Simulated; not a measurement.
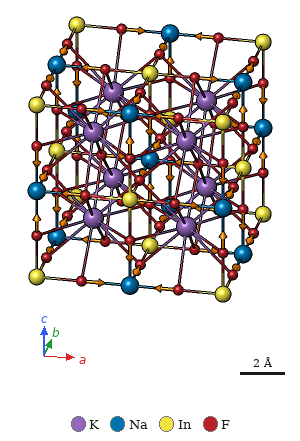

Normal modes of crystalline K2NaInF6, at the zone centre. The optical levels lie at 78i (×3), 51 (×3), 65 (×3), 98 (×3), 180 (×3), 207 (×3), 229 (×3), 368 (×2), 446 (×3), 495 cm⁻¹. One mode is drawn. Displacements are drawn as orange arrows; their common scale and sign are arbitrary. The picture is a ball-and-stick view of the conventional cell (4 times the calculation's cell), seen from a free direction. Lengths and directions refer to the drawn axes.

The calculation used an electronic-structure code, DFT PBE, scalar-relativistic, plane waves, PAW. (plane-wave cutoff 420 eV; k-point mesh 6 × 6 × 6; occupations gaussian; smearing width 0.05 eV; no spin polarisation)

Frequencies are those without the non-analytic (LO–TO) term.

Question: Which of these frequencies is the drawn mode's?

Answer: The level at 495 cm⁻¹. This is the A₁g mode, the highest optical level (1 lower level is imaginary, so the structure is unstable), Raman-active by symmetry. The K and Na and In atoms stay at rest; atoms of one kind move against one another, with no net shift of their sublattice; it stretches short F–In bonds (2.10 Å).

Time and hardware: the PBE phonon run behind this took 94 s on 2 threads of Arm Neoverse V1, with a peak memory of 0.74 GiB. Command: `dft run input.yaml --threads 2 --pin off --max-ram 5120MiB --backend cpu --events-out ev --progress --plain --runs-dir out`. The host was shared with other jobs. The program was a development build.
